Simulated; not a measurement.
C (slab)

The calculation's input:

```
crystal:
  lattice:
    - [2.4649796649, 0.0, 0.0]
    - [-1.2324898325, 2.1347350096, 0.0]
    - [0.0, 0.0, 30.4768653246]
  atoms:
    - { symbol: C, position: [0.0, 0.0, 0.2789000819] }
    - { symbol: C, position: [0.6666666667, 0.3333333333, 0.2789000742] }
    - { symbol: C, position: [0.0, 0.0, 0.3894500429] }
    - { symbol: C, position: [0.3333333333, 0.6666666667, 0.3894500352] }
    - { symbol: C, position: [0.0, 0.0, 0.5000000039] }
    - { symbol: C, position: [0.6666666667, 0.3333333333, 0.4999999961] }
    - { symbol: C, position: [0.0, 0.0, 0.6105499648] }
    - { symbol: C, position: [0.3333333333, 0.6666666667, 0.6105499571] }
    - { symbol: C, position: [0.0, 0.0, 0.7210999258] }
    - { symbol: C, position: [0.6666666667, 0.3333333333, 0.7210999181] }
basis:
  ecutwfc: 420
kpoints:
  mp_grid: { grid: [12, 12, 1] }
hamiltonian:
  xc: pbe
  dispersion: d3bj
scf:
  occupations: { method: gaussian, width: 0.1 }
output:
  forces: true
  eigenvalues: true
  write_density: true
  write_potential: true
  elf: true
  volumetric_format: npy
relax:
  adjacent_minimum: "off"
  f_tol: 0.03
  max_steps: 70
  constraints: [{ sites: [0, 1, 2, 3] }]
efield:
  axis: 3
  dipole_correction: true
  ramp_width: 0.04
```

Run with:

```sh
dft run input.yaml --threads 1 --pin off --max-ram 2560MiB --backend cpu --events-out ev --progress --plain --runs-dir out
```

The fields are those of the relaxed geometry.

Computed with DFT PBE+D3(BJ), scalar-relativistic, plane waves, PAW.

> Predict the valence pseudo-density and electron localisation function between the atoms.

C–C (1.42 Å): ρ is about 2 e/Å³ halfway; the ELF peaks at about 0.95 between the atoms.

> Does the calculation give a band gap?

It has no gap at the Fermi level at this level of theory.

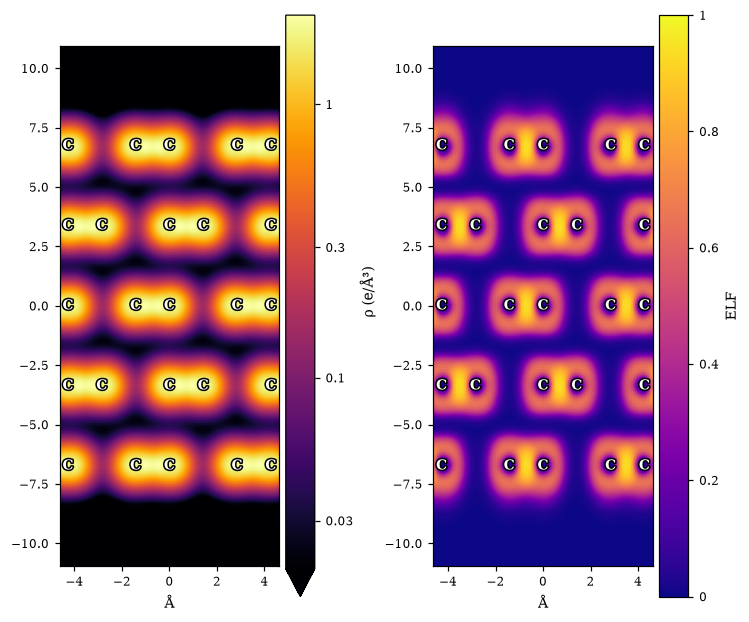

Computed valence pseudo-density and electron localisation function on the (110) plane of the calculation cell, a cut from vacuum to vacuum, in this order. 

A run of the PBE+D3(BJ) relaxation behind this (10 atoms in its input) took 15 s on one thread of Intel Xeon Platinum 8488C (Sapphire Rapids), with a peak memory of 0.44 GiB. The host was shared, and the program was a development build.
